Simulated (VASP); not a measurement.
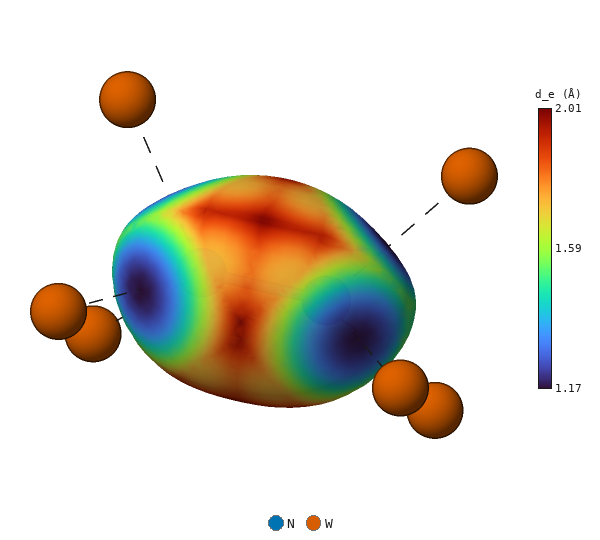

Hirshfeld surface computed for one N2 unit (covalently bonded non-metal atoms) in WN2 in space group P-6m2, coloured by d_e. Dashed lines lead to the closest neighbours outside.

The surface is where the fragment's share of the procrystal density (the sum of the densities of spherically averaged neutral Hartree-Fock atoms) equals one half. d_i and d_e are the distances from the surface to the nearest nucleus inside and outside. From Rb on the atoms have core potentials, so only their outer electrons count.

Source of the atomic positions: a cell listed in the Materials Project, as set up for an electronic-structure calculation.

```cif
data_structure
_symmetry_space_group_name_H-M 'P-6m2'
_symmetry_Int_Tables_number 187
_cell_length_a 2.9164
_cell_length_b 2.9164
_cell_length_c 3.9011
_cell_angle_alpha 90.000
_cell_angle_beta 90.000
_cell_angle_gamma 120.000
_cell_volume 28.74
loop_
_atom_site_label
_atom_site_type_symbol
_atom_site_symmetry_multiplicity
_atom_site_Wyckoff_symbol
_atom_site_fract_x
_atom_site_fract_y
_atom_site_fract_z
_atom_site_occupancy
W1 W 1 f 0.66667 0.33333 0.50000 1
N1 N 2 g 0.00000 0.00000 0.18175 1
```

What is the shortest distance from the fragment to an atom outside it?

Answer. N–W, 2.09 Å.

How is the surface shared among contacts (nearest atom inside ··· nearest atom outside)?

Answer. N···W 72 %, N···N 28 %. The surface faces 18 neighbours with more than 2 % of its area each: 12 N + 6 W.

Give the size and shape of the surface.

Answer. It encloses about 11.0 Å³, has an area of about 24 Å² and a globularity of 0.98 (1 for a sphere).

Timing: the PBE single point behind this (3 atoms in its input) took 37 s of wall time on one MPI rank of Intel Xeon Platinum 8375C (Ice Lake). The command was `mpirun -np 1 vasp_std > vasp.out`. The host was shared, so the time is rough.
